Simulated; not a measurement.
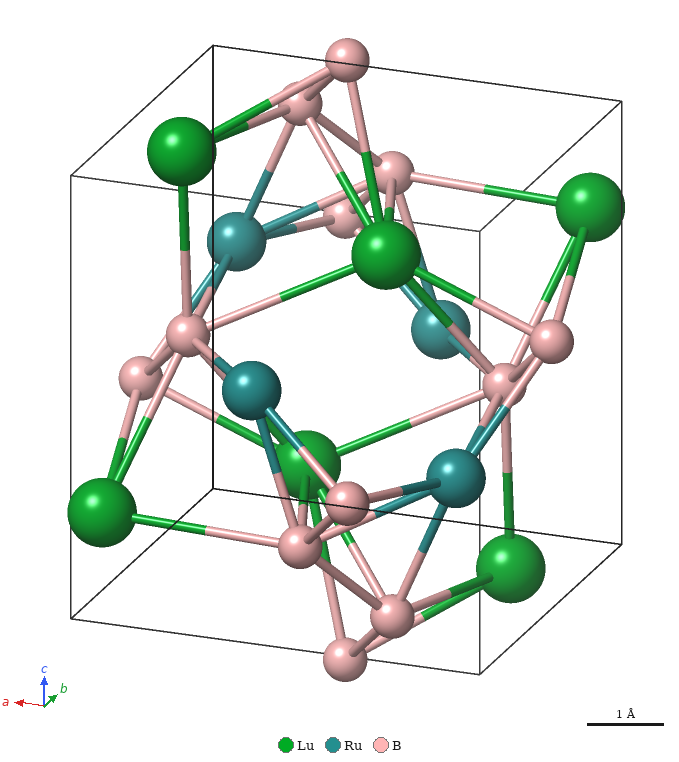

Ball-and-stick representation of a periodic structure, projected from a general direction. The frame is the conventional unit cell; atoms at its boundary are shown with their periodic copies.

In words:

It has the composition LuB2Ru. The symmetry is that of Pnma (No. 62), on a primitive orthorhombic lattice. There are 16 atoms in the cell: 4 Lu, 8 B, 4 Ru. Counting contacts within bonding distance, the coordination numbers are Lu 8, B 9 and Ru 6. Not all metal-metal contacts are counted.

The structure is a structure as deposited in the Crystallography Open Database, scaled to 99.0 % of the listed volume; no relaxation was done. It went into a calculation with the program.

Run time: the run behind this (16 atoms in its input) took 3.4 min (wall time) on 2 threads (processor not recorded). The program was a development build.
